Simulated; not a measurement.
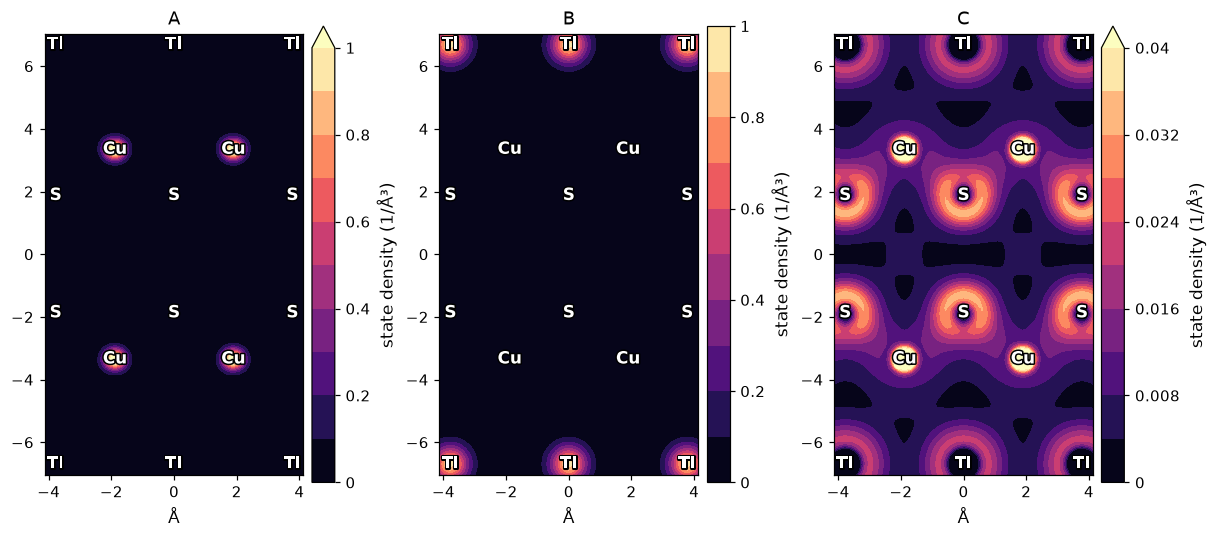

TlCu$_{2}$S$_{2}$: densities of the states in three energy windows, on the (100) plane of the conventional cell.

Space group I4/mmm; not relaxed (largest force 0.7 eV/Å); spin-polarised. Spin-orbit coupling, left out here, splits and shifts the levels of such heavy elements, by tenths of an eV up to several eV.

Theory: DFT PBE, scalar-relativistic, plane waves, PAW.

In a PAW calculation such maps are meaningful between the atoms, not at the nuclei.

**Match the panels to the energy ranges (zero at the Fermi level): −11.01 to −10.59 eV, −7.0 to −4.6 eV and −1.2 to 0.0 eV.**

Panel A: −1.2 to 0.0 eV, the filled states just under the Fermi level, mainly Cu 3d (55 %) and S 3p (40 %).
Panel B: −11.01 to −10.59 eV, a separate group of bands, mainly Tl 5d (over 95 %).
Panel C: −7.0 to −4.6 eV, the lower third of the occupied valence band, mainly S 3p (45 %), Tl 6s (20 %) and Cu 4s (15 %).
The characters are Löwdin shares on a minimal set of atomic orbitals.

Cost: of two timed runs behind this (inputs of 5 atoms), the shorter took 70 s of wall time and the longer 74 s, on 2 threads of Arm Neoverse N1. The hosts were shared with other jobs. The program was a development build.
